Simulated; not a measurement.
## TiC₆₃ (charge −1): single-point calculation (part 3 of 3)

TiC₆₃ (defect cell, 64 atoms in the cell, total charge −1); DFT PBE, scalar-relativistic, plane waves, PAW, spin-polarised; cutoff 420 eV, 2×2×2 k-mesh, Gaussian smearing of 0.05 eV, collinear spins. The structure derives from an entry of the Crystallography Open Database.

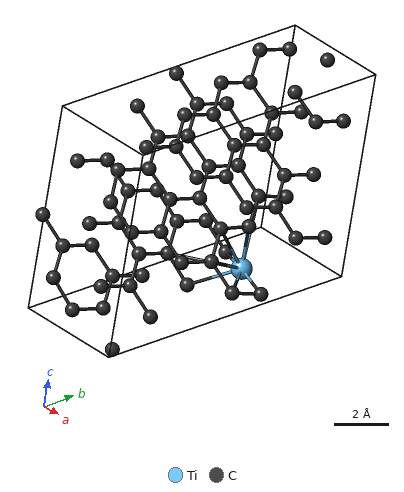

The input geometry (ball-and-stick view of the cell of the calculation, seen slightly off an axis). An atom can appear more than once, as a periodic image.

Output, continued:
```
  k-point 7 ↓: bands = ["-48.8525", "-25.4136", "-25.3489", "-25.0402", "-12.3414", "-11.9345", "-11.0136", "-10.9239", "-10.9173", "-10.8492", "-10.8181", "-10.7748", "-10.5864", "-10.5648", "-10.5350", "-10.3869", "-10.3719", "-9.4286", "-8.0669", "-8.0474", "-8.0276", "-8.0184", "-7.9838", "-7.9682", "-7.7524", "-7.7138", "-7.6850", "-7.4825", "-7.4660", "-7.2044", "-7.0265", "-7.0155", "-7.0024", "-6.6297", "-6.6214", "-6.0542", "-6.0187", "-6.0078", "-5.9183", "-5.4243",
      "-5.3793", "-4.2560", "-3.2902", "-3.2811", "-3.2740", "-3.2705", "-3.2198", "-3.2097", "-3.0487", "-3.0433", "-2.9475", "-2.6042", "-2.5909", "-1.7909", "-1.7768", "-1.6921", "-1.6877", "-1.6851", "-1.6795", "-1.6498", "-1.4941", "-1.4507", "-1.3880", "-0.8420", "-0.7848", "-0.6449", "-0.5105", "-0.1769", "-0.1744", "-0.1705", "-0.1280", "-0.1164", "-0.1073", "-0.0896", "0.1422", "0.1594", "0.1884", "0.5229", "0.5617", "0.6159",
      "0.6698", "0.7096", "0.7678", "0.8512", "0.8572", "0.8619", "0.8637", "1.0441", "1.1845", "1.6008", "1.6600", "2.0688", "2.1320", "2.1600", "2.2102", "2.2216", "2.2291", "2.2627", "2.2767", "2.2815", "2.2826", "2.4256", "2.5103", "2.5468", "2.5634", "2.6293", "2.7611", "3.8731", "3.9160", "4.0147", "4.0358", "4.1120", "4.1546", "4.2869", "4.2912", "4.3451", "4.4023", "4.4918", "4.6034", "4.7088",
      "4.7126", "4.7690", "4.9076", "5.0263", "5.1016", "5.1775", "5.1927", "5.2518", "5.3786", "6.3493", "6.4427", "6.9020", "8.5574", "8.8099", "8.9084", "9.0700", "9.2088", "9.3700", "9.6550", "9.6863", "9.9066", "9.9870", "10.0389", "10.0610", "10.1543", "10.1842", "10.3792", "10.4561", "10.4789", "10.7560", "10.8050", "11.0432", "11.8930", "11.9795", "12.9559", "13.4879", "13.6440", "13.8445", "13.9299", "14.0321",
      "14.1765", "14.2318", "14.3555", "14.4253", "14.4929", "14.5927", "14.6357", "14.6874", "14.7278", "14.7408", "14.7714", "14.8699", "14.9586", "14.9965", "15.0541", "15.1742", "15.2097", "15.2769", "15.3361", "15.3512", "15.4264", "15.4423", "15.4632", "15.4855", "15.5136", "15.5671", "15.7409", "15.7488", "15.8711", "15.8933", "16.0094", "16.0580", "16.1070", "16.9533", "17.0284", "17.2124", "17.2559"]
--- Löwdin populations: 64 sites ---
  site symbol       q [e]    m [muB]
     0     Ti     11.0259    -0.0000
     1      C      3.9774    -0.0000
     2      C      3.9756     0.0000
     3      C      3.9780     0.0000
     4      C      4.0670     0.0000
     5      C      3.9917     0.0000
     6      C      3.9809    -0.0000
     7      C      3.9915     0.0000
     8      C      3.9767     0.0000
     9      C      3.9729    -0.0000
    10      C      3.9751     0.0000
    11      C      3.9835     0.0000
    12      C      3.9740     0.0000
    13      C      3.9857     0.0000
    14      C      3.9784     0.0000
    15      C      3.9758    -0.0000
    16      C      4.0076    -0.0000
    17      C      3.9752    -0.0000
    18      C      3.9802    -0.0000
    19      C      4.0082    -0.0000
    20      C      3.9977     0.0000
    21      C      3.9975     0.0000
    22      C      3.9841     0.0000
    23      C      3.9847     0.0000
    24      C      3.9813     0.0000
    25      C      3.9840     0.0000
    26      C      3.9864     0.0000
    27      C      3.9861     0.0000
    28      C      3.9788     0.0000
    29      C      3.9707     0.0000
    30      C      3.9704     0.0000
    31      C      3.9790     0.0000
    32      C      4.0099    -0.0000
    33      C      3.9979     0.0000
    34      C      4.0084    -0.0000
    35      C      4.2161    -0.0000
    36      C      3.9861     0.0000
    37      C      3.9703    -0.0000
    38      C      3.9870     0.0000
    39      C      4.0543     0.0000
    40      C      4.0373    -0.0000
    41      C      3.9838    -0.0000
    42      C      3.9908    -0.0000
    43      C      3.9857    -0.0000
    44      C      3.9674    -0.0000
    45      C      3.9735    -0.0000
    46      C      3.9793    -0.0000
    47      C      3.9709    -0.0000
    48      C      3.9697    -0.0000
    49      C      3.9767    -0.0000
    50      C      3.9707    -0.0000
    51      C      3.9685    -0.0000
    52      C      4.1975     0.0000
    53      C      3.9824    -0.0000
    54      C      3.9842    -0.0000
    55      C      4.1960     0.0000
    56      C      3.9922    -0.0000
    57      C      3.9769    -0.0000
    58      C      3.9785    -0.0000
    59      C      3.9903    -0.0000
    60      C      4.0014    -0.0000
    61      C      4.0013    -0.0000
    62      C      3.9837    -0.0000
    63      C      3.9853    -0.0000
  spilling = 0.008091 (of n_electrons = 265.000000)
--- Bader charges: 64 sites ---
  site symbol  charge [e]  shift [e]    m [muB]
     0     Ti      1.5850     0.0041     0.0000
     1      C     -0.0276     0.0036     0.0000
     2      C     -0.0208     0.0010     0.0000
     3      C     -0.0273     0.0035     0.0000
     4      C     -0.1447     0.0005     0.0000
     5      C     -0.0211     0.0004     0.0000
     6      C     -0.0104     0.0005     0.0000
     7      C     -0.0198     0.0005     0.0000
     8      C     -0.0234     0.0014     0.0000
     9      C     -0.0201     0.0016     0.0000
    10      C     -0.0216     0.0013     0.0000
    11      C     -0.0226     0.0006     0.0000
    12      C     -0.0026     0.0008     0.0000
    13      C     -0.0043     0.0018     0.0000
    14      C     -0.0073     0.0006     0.0000
    15      C     -0.0060     0.0004     0.0000
    16      C     -0.0525     0.0005     0.0000
    17      C     -0.0014     0.0010     0.0000
    18      C     -0.0059     0.0009     0.0000
    19      C     -0.0541     0.0007     0.0000
    20      C     -0.0843     0.0053     0.0000
    21      C     -0.0832     0.0051     0.0000
    22      C     -0.0229     0.0008     0.0000
    23      C     -0.0237     0.0008     0.0000
    24      C     -0.0076     0.0009     0.0000
    25      C     -0.0088     0.0010     0.0000
    26      C     -0.0102     0.0011     0.0000
    27      C     -0.0099     0.0011     0.0000
    28      C     -0.0325     0.0027     0.0000
    29      C     -0.0230     0.0021     0.0000
    30      C     -0.0224     0.0021     0.0000
    31      C     -0.0317     0.0027     0.0000
    32      C     -0.0307     0.0015     0.0000
    33      C     -0.0197     0.0014     0.0000
    34      C     -0.0297     0.0014     0.0000
    35      C     -0.3065     0.0096     0.0000
    36      C     -0.0233     0.0004     0.0000
    37      C     -0.0117     0.0007     0.0000
    38      C     -0.0253     0.0006     0.0000
    39      C     -0.1540     0.0020     0.0000
    40      C     -0.0718     0.0006     0.0000
    41      C     -0.0184     0.0001     0.0000
    42      C     -0.0189     0.0008     0.0000
    43      C     -0.0195     0.0001     0.0000
    44      C     -0.0121     0.0010     0.0000
    45      C     -0.0114     0.0003     0.0000
    46      C     -0.0120     0.0002     0.0000
    47      C     -0.0101     0.0004     0.0000
    48      C     -0.0049     0.0001     0.0000
    49      C     -0.0104     0.0001     0.0000
    50      C     -0.0067     0.0002     0.0000
    51      C     -0.0050     0.0002     0.0000
    52      C     -0.3408     0.0071     0.0000
    53      C     -0.0212     0.0005     0.0000
    54      C     -0.0220     0.0005     0.0000
    55      C     -0.3400     0.0071     0.0000
    56      C     -0.0476     0.0020     0.0000
    57      C     -0.0116     0.0000     0.0000
    58      C     -0.0122     0.0001     0.0000
    59      C     -0.0464     0.0021     0.0000
    60      C     -0.0188     0.0019     0.0000
    61      C     -0.0183     0.0019     0.0000
    62      C     -0.0246     0.0007     0.0000
    63      C     -0.0259     0.0007     0.0000
  estimated error of the sums over rays = 7.3e-4 e
```

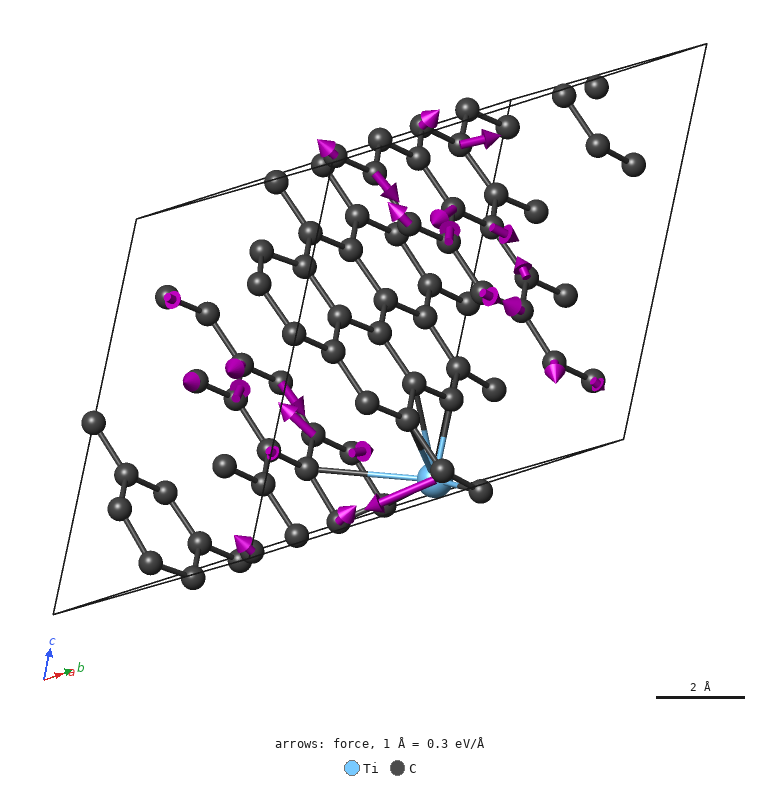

Forces on the atoms as pink arrows (ball-and-stick view of the cell of the calculation, seen at an oblique angle); the smallest are left out. The largest act on Ti1 (0.54 eV/Å); C8 (0.35 eV/Å); C6 (0.34 eV/Å); C40 (0.30 eV/Å), among others. Atoms are counted from 1 in the order of the input and aren't labelled in the picture. The geometry is not a stationary point of this energy.

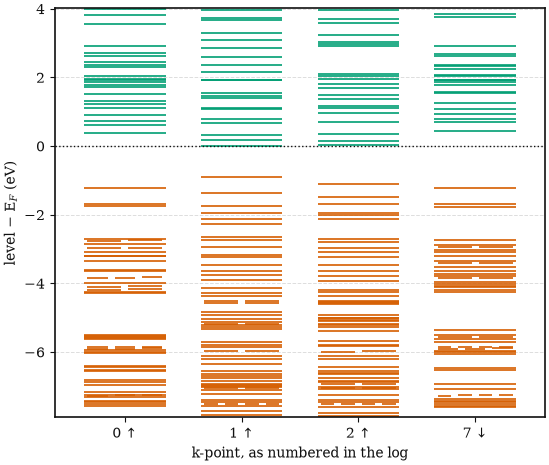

Kohn–Sham levels near the Fermi level (dotted) at the few k-points that the log prints; levels within 0.02 eV of each other stand side by side. The system is metallic on the full mesh.

This output came from the following input.

Input file:
```yaml
crystal:
  lattice:
    - [0.0, -4.254, -6.696]
    - [-4.912, 4.254, -6.696]
    - [4.912, 4.254, -6.696]
  atoms:
    - { symbol: Ti, position: [0.5613387083, 0.7155776964, 0.04542501], spin: 0.2 }
    - { symbol: C, position: [0.3839125991, 0.8090051571, 0.3240670999] }
    - { symbol: C, position: [0.1362745194, 0.8082580952, 0.5696744693] }
    - { symbol: C, position: [0.8894801821, 0.8080303823, 0.8157080503] }
    - { symbol: C, position: [0.4456664947, 0.5264969665, 0.0130530553] }
    - { symbol: C, position: [0.2011385895, 0.5303572398, 0.2663946869] }
    - { symbol: C, position: [0.9552406447, 0.5321637308, 0.517604642] }
    - { symbol: C, position: [0.7024219829, 0.5304711964, 0.7654674714] }
    - { symbol: C, position: [0.1352249888, 0.3052754321, 0.0688195609] }
    - { symbol: C, position: [0.8823247674, 0.306350721, 0.3177930143] }
    - { symbol: C, position: [0.6349887904, 0.3056821199, 0.5704353604] }
    - { symbol: C, position: [0.3825706669, 0.3051140142, 0.8181133083] }
    - { symbol: C, position: [0.9508452165, 0.0301555912, 0.0155752974] }
    - { symbol: C, position: [0.7027047953, 0.0308796735, 0.2663284307] }
    - { symbol: C, position: [0.4528284677, 0.0310370627, 0.5162791619] }
    - { symbol: C, position: [0.2003250113, 0.0299868421, 0.7651177604] }
    - { symbol: C, position: [0.1957250364, 0.778632284, 0.0137027669] }
    - { symbol: C, position: [0.9523329524, 0.7810448272, 0.2664501039] }
    - { symbol: C, position: [0.703813585, 0.7815711521, 0.5165485392] }
    - { symbol: C, position: [0.4480739197, 0.7791141198, 0.7629673395] }
    - { symbol: C, position: [0.8914267517, 0.5574816116, 0.0689201124] }
    - { symbol: C, position: [0.6380254004, 0.5582395964, 0.3248462172] }
    - { symbol: C, position: [0.3879507934, 0.5579492851, 0.5720397335] }
    - { symbol: C, position: [0.1381416066, 0.5572858973, 0.8197716195] }
    - { symbol: C, position: [0.7018578806, 0.279915439, 0.0158222851] }
    - { symbol: C, position: [0.4524093381, 0.2803222741, 0.2665122875] }
    - { symbol: C, position: [0.2043118829, 0.2815617687, 0.5172368834] }
    - { symbol: C, position: [0.9537523183, 0.2812872304, 0.766882185] }
    - { symbol: C, position: [0.374077102, 0.0507268404, 0.0622422351] }
    - { symbol: C, position: [0.1318416103, 0.0559641123, 0.3176451115] }
    - { symbol: C, position: [0.8817588026, 0.0558626684, 0.5674106668] }
    - { symbol: C, position: [0.6216871087, 0.0505709889, 0.8142052778] }
    - { symbol: C, position: [0.2948536322, 0.9716654, 0.2337364993] }
    - { symbol: C, position: [0.0506703635, 0.9736497736, 0.4852896299] }
    - { symbol: C, position: [0.7959577832, 0.9712922754, 0.7313515015] }
    - { symbol: C, position: [0.5205711476, 0.9633183848, 0.9693600388], spin: 0.2 }
    - { symbol: C, position: [0.1160014514, 0.6963898974, 0.1822734265] }
    - { symbol: C, position: [0.8713029354, 0.6984447375, 0.4339383576] }
    - { symbol: C, position: [0.6182996084, 0.6969273052, 0.6815643668] }
    - { symbol: C, position: [0.3587919113, 0.6931646813, 0.9275692827] }
    - { symbol: C, position: [0.8024077494, 0.4746131291, 0.2361845666] }
    - { symbol: C, position: [0.5545589515, 0.4730027741, 0.4907160575] }
    - { symbol: C, position: [0.3025826938, 0.4729842542, 0.7365076382] }
    - { symbol: C, position: [0.0565398068, 0.4722366832, 0.986159347] }
    - { symbol: C, position: [0.6184736752, 0.1969511424, 0.1826208025] }
    - { symbol: C, position: [0.3701503687, 0.1979415371, 0.4336456908] }
    - { symbol: C, position: [0.1199886694, 0.1978827272, 0.6833029857] }
    - { symbol: C, position: [0.8690861045, 0.1972486984, 0.9327002821] }
    - { symbol: C, position: [0.8682365179, 0.9472008451, 0.182512528] }
    - { symbol: C, position: [0.6198506527, 0.9479435724, 0.4330950587] }
    - { symbol: C, position: [0.366631672, 0.946894202, 0.6812612539] }
    - { symbol: C, position: [0.1151148243, 0.9463549468, 0.9309875069] }
    - { symbol: C, position: [0.5474255764, 0.7218774919, 0.248723499], spin: 0.2 }
    - { symbol: C, position: [0.303979418, 0.7254798343, 0.490150054] }
    - { symbol: C, position: [0.0567588651, 0.7248345865, 0.7354235473] }
    - { symbol: C, position: [0.8141818853, 0.7208644642, 0.9787955762], spin: 0.2 }
    - { symbol: C, position: [0.3661148388, 0.4455844873, 0.1824662488] }
    - { symbol: C, position: [0.1211004527, 0.448303343, 0.4342303312] }
    - { symbol: C, position: [0.8714461471, 0.4483010521, 0.6838386209] }
    - { symbol: C, position: [0.6172546351, 0.4455422803, 0.9311564397] }
    - { symbol: C, position: [0.0481180787, 0.2225015103, 0.2343415697] }
    - { symbol: C, position: [0.7989377364, 0.2227135293, 0.4841509325] }
    - { symbol: C, position: [0.5484507736, 0.2211239485, 0.7350168953] }
    - { symbol: C, position: [0.2987602406, 0.2210124905, 0.9841353502] }
magnetization:
  spin_polarized: true
total_charge: -1
basis:
  ecutwfc: 420
  fft_grid_basis: typed
kpoints:
  mp_grid: { grid: [2, 2, 2] }
hamiltonian:
  xc: pbe
  pseudopotentials: { kind: paw }
scf:
  occupations: { method: gaussian, width: 0.05 }
output:
  forces: true
  stress: false
  eigenvalues: true
  bader: true
  write_density: true
  volumetric_format: npy
  populations: true
```

Launched with:
```bash
dft run input.yaml --threads 4 --pin off --max-ram 10240MiB --backend cpu --events-out ev --progress --plain --runs-dir out
```

Results in brief:

| quantity | value |
| --- | --- |
| outcome | converged |
| electrons treated | 265 |
| free energy | −18295.2556 eV |
| Fermi energy | 8.123 eV |
| gap on the k-point mesh | none (metallic) |
| net moment of the cell | 0.00 μB |
| integrated absolute moment | 0.00 μB |
| largest force (length of the vector) | 0.540 eV/Å |
| hardware | 4 threads of Arm Neoverse V1, 24 GiB of memory available, shared host |
| wall time | 6.1 min (CPU time 24 min) |
| peak memory | 3.2 GiB |

Remarks:

The program warns: starting moments were lost or changed. The cell is charged and computed with a neutralising background, so its energy and pressure depend on the cell and aren't those of a real crystal.
